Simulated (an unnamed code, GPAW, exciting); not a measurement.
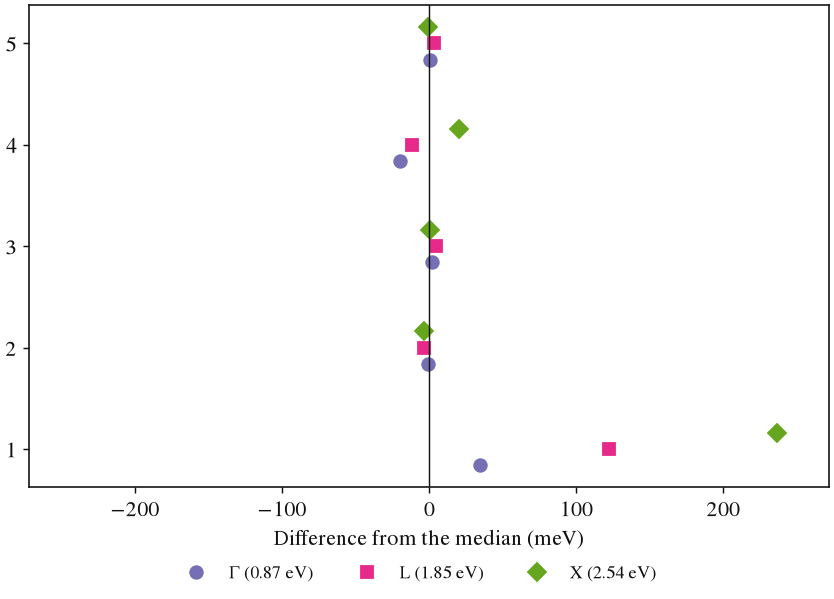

Lowest conduction level at each named k point, counted from the valence-band top at Γ, for zincblende CdTe, space group F-43m (No. 216), 2 atoms in the primitive cell; cubic a = 6.410 Å. Five runs by three programs used PBE (no spin polarisation, no spin-orbit coupling) on the same cell and 6×6×6 k mesh. The plot shows each result less the median of the plane-wave and all-electron runs, which the legend gives. The cell is at 4 GPa in the unnamed code.

### The programs are the unnamed code, the unnamed code (PAW made for the crystal), GPAW, GPAW LCAO and exciting. Which number lies farthest out, and which program is it likely to be?

Number 1, off by +236 meV at X; it is GPAW LCAO (local basis). The numbers: 1 GPAW LCAO; 2 GPAW; 3 the unnamed code; 4 exciting; 5 the unnamed code (PAW made for the crystal).

The plane-wave and all-electron programs (unnamed code, exciting, the unnamed code (PAW made for the crystal) and GPAW) agree within 25 meV at these points; their potentials differ as well, also in the shells treated as valence. GPAW LCAO departs by up to +236 meV (at X).

```csv
program,kind,valence electrons,Γ (eV),L (eV),X (eV)
GPAW LCAO,local basis,18,0.905,1.974,2.777
GPAW,plane waves,18,0.869,1.848,2.537
unnamed code,plane waves,36,0.872,1.856,2.541
exciting,all-electron,–,0.850,1.840,2.561
unnamed code (PAW made for the crystal),all-electron,–,0.871,1.855,2.540
```

Settings. GPAW PAW data sets (gpaw-data 1.2.1), lcao:dzp basis, Fermi-Dirac smearing of 0.05 eV (GPAW). GPAW PAW data sets (gpaw-data 1.2.1), 450 eV cutoff, Fermi-Dirac smearing of 0.05 eV (GPAW). Unnamed-code PAW, 420 eV cutoff, fixed occupations (unnamed code). all-electron LAPW+lo, shipped species files, valence relativity iora*, Gaussian smearing of 0.005 eV (exciting sodium). PAW data sets made for the crystal, Fermi-Dirac smearing of 0.05 eV (unnamed code).

Spin-orbit coupling is left out, which matters for Te. LDA, GGA and most meta-GGA functionals understate gaps. GPAW LCAO: the basis of atomic orbitals isn't converged, which shifts gaps and empty levels.

Wall time of the runs with 2 atoms in the input: PBE single point in the unnamed code, 6.1 s on one thread; PBE elastic-constant run in the unnamed code, 13 s on 2 threads. They ran on various Arm Neoverse and Intel Xeon processors. Each time covers all that its run computed. The hosts were shared, so the times are rough. The unnamed code was a development build.
